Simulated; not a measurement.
The input:

```
crystal:
  lattice:
    - [2.5129226041, 0.0, 0.0]
    - [0.0, 2.5129226041, 0.0]
    - [0.0, 0.0, 27.9960707628]
  atoms:
    - { symbol: C, position: [0.0, 0.5, 0.3036140347] }
    - { symbol: C, position: [0.0, 0.0, 0.3353489276] }
    - { symbol: C, position: [0.5, 0.0, 0.3670838204] }
    - { symbol: C, position: [0.5, 0.5, 0.3988187134] }
    - { symbol: C, position: [0.0, 0.5, 0.4305536063] }
    - { symbol: C, position: [0.0, 0.0, 0.4622345608] }
    - { symbol: C, position: [0.5, 0.0, 0.494116749] }
    - { symbol: C, position: [0.5, 0.5, 0.5254322938] }
    - { symbol: C, position: [0.0, 0.5, 0.5584081485] }
    - { symbol: C, position: [0.0, 0.0, 0.5863852854] }
    - { symbol: "N", position: [0.0, 0.75, 0.634249145], spin: 2.0 }
    - { symbol: H, position: [-0.0175071426, 0.8276392022, 0.6699684432] }
basis:
  ecutwfc: 420
kpoints:
  mp_grid: { grid: [11, 11, 1] }
hamiltonian:
  xc: pbesol
scf:
  occupations: { method: gaussian, width: 0.05 }
output:
  forces: true
  eigenvalues: true
  populations: true
magnetization:
  spin_polarized: true
relax:
  adjacent_minimum: "off"
  f_tol: 0.03
  max_steps: 70
  constraints: [{ sites: [0, 1, 2, 3, 4] }]
efield:
  axis: 3
  dipole_correction: true
  ramp_width: 0.04
```

Launched with:
```bash
dft run input.yaml --threads 4 --pin off --max-ram 10240MiB --backend cpu --events-out ev --progress --plain --runs-dir out
```

What does the potential across the slab give for the work function?

The work function is 4.79 eV at the right face and 7.63 eV at the left. The vacuum level is 2.84 eV higher at the left than at the right, so the slab carries a dipole along its normal; the ramp in the vacuum, at or near the edge of the plot, is the dipole correction that keeps each side flat. Atoms held fixed in the relaxation can make the faces differ, or add to their difference. The outermost atoms are 9.6 Å apart, which leaves 18.4 Å of vacuum in a cell 28.0 Å high.

The run may have settled in a state above the lowest, so this need not be the ground state. Some starting moments didn't survive the run.

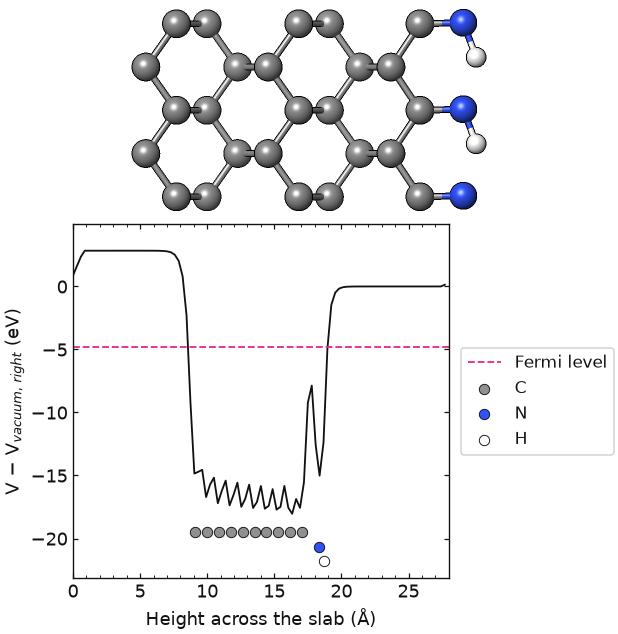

Plane-averaged electrostatic potential energy of an electron across the slab; circles at the bottom mark the heights of the atoms (positions after relaxation). The structure is drawn too.

The PBEsol relaxation behind this (12 atoms in its input) needed 3.4 min on 4 threads of AMD EPYC 9R45 (Zen 5), with a peak memory of 0.99 GiB. The host was shared, so the time is rough. The program was a development build.
